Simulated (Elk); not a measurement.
Cell and atoms:

```
Yb N
1.0
     4.75308    0.00000    0.00000
     0.00000    4.75308    0.00000
     0.00000    0.00000    4.75308
Yb N
4 4
Direct
  0.00000 0.00000 0.00000
  0.00000 0.50000 0.50000
  0.50000 0.00000 0.50000
  0.50000 0.50000 0.00000
  0.50000 0.00000 0.00000
  0.50000 0.50000 0.50000
  0.00000 0.00000 0.50000
  0.00000 0.50000 0.00000
```

> Characterise the structure given above.

The formula is YbN. Symmetry: Fm-3m (No. 225), face-centred cubic lattice. Type of structure: rock salt (NaCl type). Cell content 4 Yb, 4 N; Z = 4. The Yb atoms are each bonded to six N in an octahedral arrangement at 2.38 Å. Each N atom is coordinated by six Yb in an octahedral arrangement at 2.38 Å. The bonds build a three-dimensional framework.

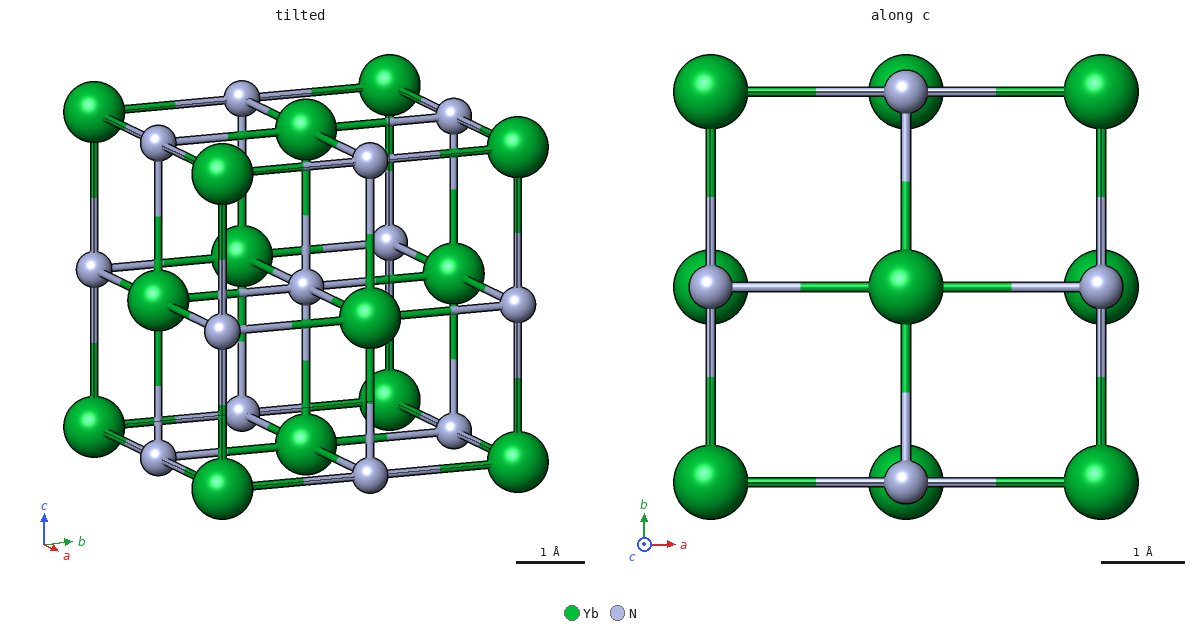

We look at a ball-and-stick model of the crystal slightly off an axis and along the c axis. One conventional unit cell is framed, with atoms on its boundary repeated.

The cell started as a structure as deposited in the Crystallography Open Database. The cell was then strained or its atoms displaced on purpose. It went into a calculation with Elk.

Time and hardware: the Elk run behind this (2 atoms in its input) took 75 s of wall time on one thread of Arm Neoverse N1. Launch command: `OMP_NUM_THREADS=1 elk`. The host was shared, so the time is rough.
